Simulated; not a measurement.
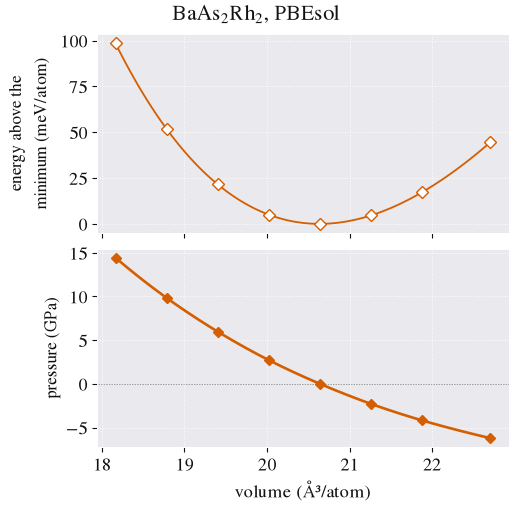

Caption: Energy above the minimum and pressure against volume for BaAs₂Rh₂, space group I4/mmm (No. 139).

A third-order Birch–Murnaghan fit gives V0 = 20.64 Å³/atom, B0 = 82.9 GPa and B′ = 4.9. The energy above the minimum is 98.4 meV/atom at volume 18.165 Å³/atom and 44.5 meV/atom at 22.707 Å³/atom; the lowest computed point is at volume 20.642 Å³/atom (0.0 meV/atom), and no other minimum shows. The pressure falls from 14.44 GPa at volume 18.165 Å³/atom to −6.22 GPa at 22.707 Å³/atom, and changes sign near 20.64 Å³/atom. The solid is metallic at every point.

Calculation: third-order Birch-Murnaghan fit to density functional energies at scaled volumes of the given relaxed cell, shape and atoms relaxed at each volume (as far as symmetry leaves them free); energies count from the fitted minimum; plane waves with PAW datasets, Γ-centred k mesh. Level: PBEsol, no spin polarisation.

- wave cutoff: 420 eV
- k mesh: 12×12×12
- occupations: Gaussian
- smearing width: 0.1 eV

Cell as given: a = 6.998 Å, b = 6.998 Å, c = 6.998 Å, α = 146.64°, β = 146.64°, γ = 47.90°; 5 atoms.

Wall time of the runs with 5 atoms in the input, where recorded: PBEsol fixed-volume relaxation (7 runs), 57 to 87 s each; PBEsol cell relaxation, 3.2 min. They ran on 2 threads of various Arm Neoverse and Intel Xeon processors. Each time covers all that its run computed. The hosts were shared with other jobs. The program was a development build.
